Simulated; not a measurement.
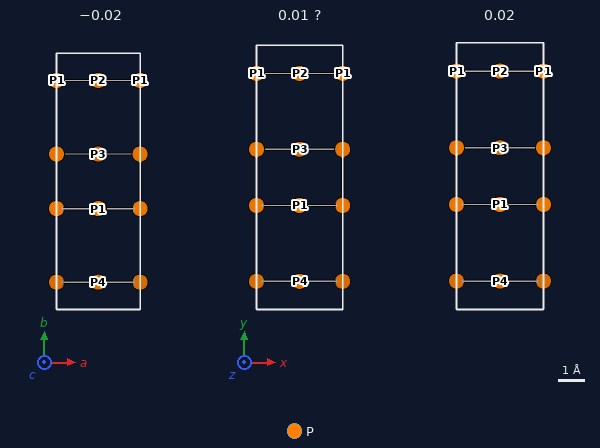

Energy scan for solid P (Cmce), in which the cell is strained equally along x and y, with the atoms kept at their fractional coordinates. x, y and z are the Cartesian axes of the input. The picture is a ball-and-stick view of the conventional cell (2 times the calculation's cell), repeated 1 × 1 × 1 with one cell outlined, seen along the c axis. Lengths and directions refer to the drawn axes.

All numbers below come from DFT PBE+D3(BJ), scalar-relativistic, plane waves, PAW. Set-up: plane-wave cutoff 420 eV; k-point mesh 16 × 16 × 12; occupations gaussian; smearing width 0.15 eV; no spin polarisation. Energies (free energies at the smearing named) are counted from the relaxed crystal.

```csv
strain,energy change (meV/atom)
−0.0200,10.5
−0.0150,5.8
−0.0100,2.6
−0.0050,0.6
0.0000,0.0
0.0050,0.6
0.0100,?
0.0150,5.4
0.0175,7.3
0.0200,9.5
```

### Estimate the missing energy from the other rows, and compare with the calculation.

A straight line between the two neighbours gives 3.0 meV/atom. A cubic through the four nearest rows (0.0000, 0.0050, 0.0150, 0.0175) gives, with Lagrange weights, (−0.1429)(0.0) + (0.6000)(0.6) + (1.0000)(5.4) + (−0.4571)(7.3) = 2.4 meV/atom. The calculation gives 2.4 meV/atom, so the cubic is right to the digits shown and the straight line 0.6 meV/atom too high, as the curve bends upwards here.

The whole profile:

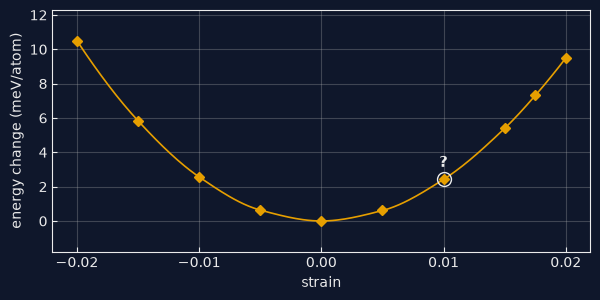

Run times: 10 of the runs behind this (PBE+D3(BJ) single point; inputs of 4 atoms) took 12 to 18 s of wall time each (median 13 s), on one thread of Intel Xeon 6975P-C (Granite Rapids). Launch command: `dft run input.yaml --threads 1 --pin off --max-ram 2560MiB --backend cpu --events-out ev --progress --plain --runs-dir out`. The hosts were shared, so the times are rough. The program was a development build.
